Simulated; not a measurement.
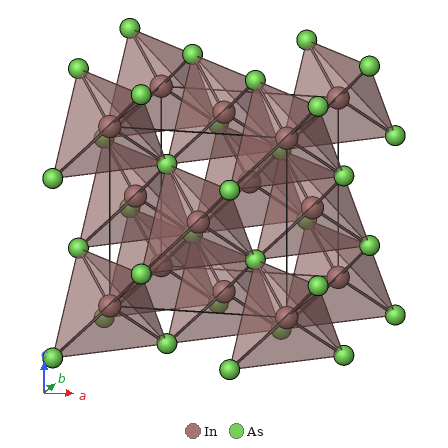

System: InAs, space group F-43m (No. 216). The picture shows the conventional cell.

Starting cell:
```yaml
crystal:
  lattice:
    - [0.00000, 3.01800, 3.01800]
    - [3.01800, 0.00000, 3.01800]
    - [3.01800, 3.01800, 0.00000]
  atoms:
    - { symbol: In, position: [0.00000, 0.00000, 0.00000] }
    - { symbol: As, position: [0.25000, 0.25000, 0.25000] }
```

Method: volume and cell lengths of one structure relaxed by several density functionals; plane waves with PAW datasets, Γ-centred k mesh. All runs: no spin polarisation.

- occupations: Gaussian
- smearing width: 0.1 eV

The space group named is that of the starting cell.

What does the calculation give for the volume by functional? The cases: PBE+D3(BJ); LDA; PBE.

LDA gives 27.36 Å³/atom, PBE+D3(BJ) 28.53 Å³/atom and PBE 29.59 Å³/atom.

| functional | volume (Å³/atom) |
| --- | --- |
| PBE+D3(BJ) | 28.53 |
| LDA | 27.36 |
| PBE | 29.59 |

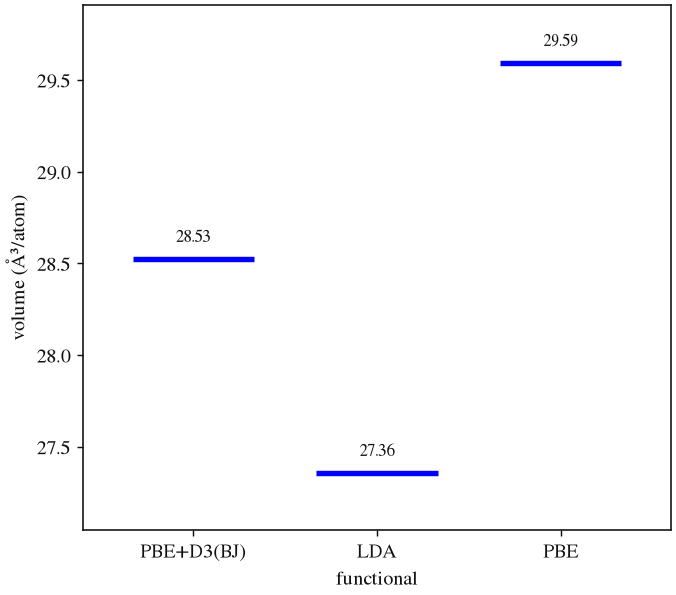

Limits of the calculation: the gap is small or closes, and spin-orbit coupling could change it.

Cost: 3 of the runs behind this (inputs of 2 atoms) took 14 to 49 s of wall time each, on 1 to 2 threads of AMD EPYC 7R13 (Zen 3) or Intel Xeon Platinum 8375C (Ice Lake). The hosts were shared, and the program was a development build.
